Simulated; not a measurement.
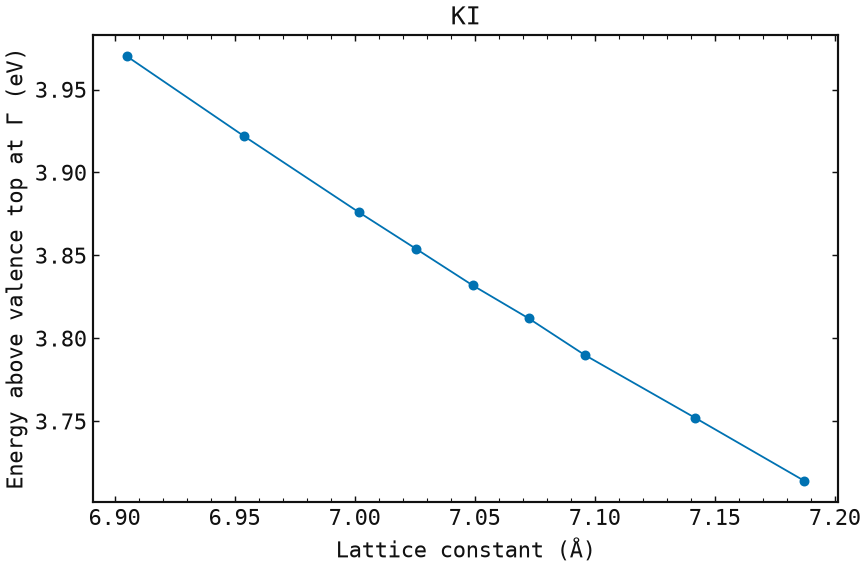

Lowest conduction level at Γ, counted from the valence-band top at Γ.

System: rocksalt KI, space group Fm-3m, 2 atoms in the primitive cell. The cell is scaled uniformly. Method: PBEsol, all-electron LAPW, no spin polarisation, no spin-orbit coupling, 8×8×8 k mesh, Fermi-Dirac smearing of 0.01 eV.

**How does this level move from a = 6.905 Å to a = 7.187 Å?**

Γ falls by 0.26 eV.

**What is the deformation potential dE/d ln V?**

A straight line against ln V has a slope of −2.1 eV at Γ.

The values:
| cell | Γ (eV) | pressure (GPa) |
| --- | --- | --- |
| a = 6.905 Å | 3.97 | 0.6 |
| a = 6.954 Å | 3.92 | 0.3 |
| a = 7.002 Å | 3.88 | 0.0 |
| a = 7.026 Å | 3.85 | −0.1 |
| a = 7.049 Å | 3.83 | −0.2 |
| a = 7.073 Å | 3.81 | −0.3 |
| a = 7.096 Å | 3.79 | −0.4 |
| a = 7.142 Å | 3.75 | −0.6 |
| a = 7.187 Å | 3.71 | −0.8 |

Spin-orbit coupling is left out, which matters for I. LDA, GGA and most meta-GGA functionals understate gaps.

Time and hardware: 9 timed runs behind this (inputs of 2 atoms) took 5.2 to 16 s of wall time each (median 7.3 s), on one thread of Arm Neoverse V1 or Intel Xeon Platinum 8375C (Ice Lake). The hosts were shared, and the program was a development build.
